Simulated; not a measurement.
# NbRu (P4/mmm): equation of state

Aim: energy against volume of NbRu in PBE, for its equilibrium volume and stiffness.

Program: an electronic-structure code. These are calculated values, not measurements. Logs are shortened: lines on timing, memory, paths and dates and some standing lists are left out, and cuts for length are marked.

## 1. The structure

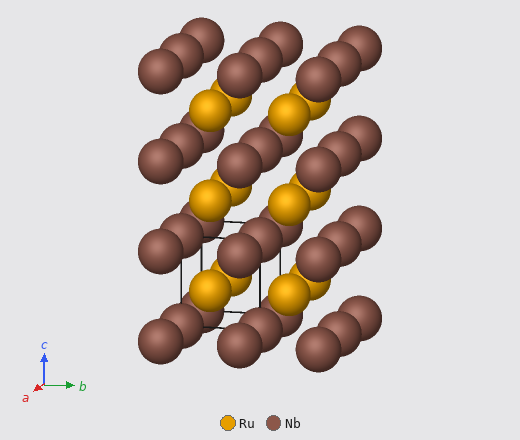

The structure, seen slightly off an axis (ruthenium amber, niobium brown).

## 2. Equation of state, PBE

Potentials or basis: all-electron LAPW, scalar-relativistic.

This step only gathers the single runs of the series.

What came out:

| Item | Value |
| --- | --- |
| Equilibrium volume | 15.99 Å³/atom |
| Bulk modulus at fixed shape and positions | 234 GPa |
| Pressure derivative of the bulk modulus | 4.2 |

Energy against volume, from the lowest point:
```tsv
volume (Å³/atom)	energy (meV/atom)
14.297	157.17
14.602	101.64
14.906	59.43
15.210	29.25
15.514	9.96
15.818	0.52
16.123	0.00
```

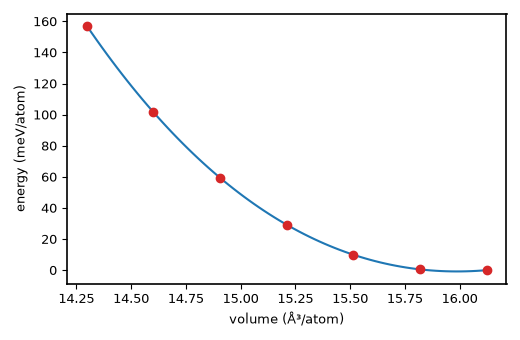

Energy against volume with the fitted curve.

Caveat: the cell was scaled at fixed shape and fractional positions, which overstates the stiffness of a crystal with free parameters, most of all of layers and chains.

Run time: the PBE equation of state behind this (2 atoms in its input) took 3.4 min (wall time) on one thread of Intel Xeon Platinum 8259CL (Skylake/Cascade Lake). The host was shared, and the program was a development build.
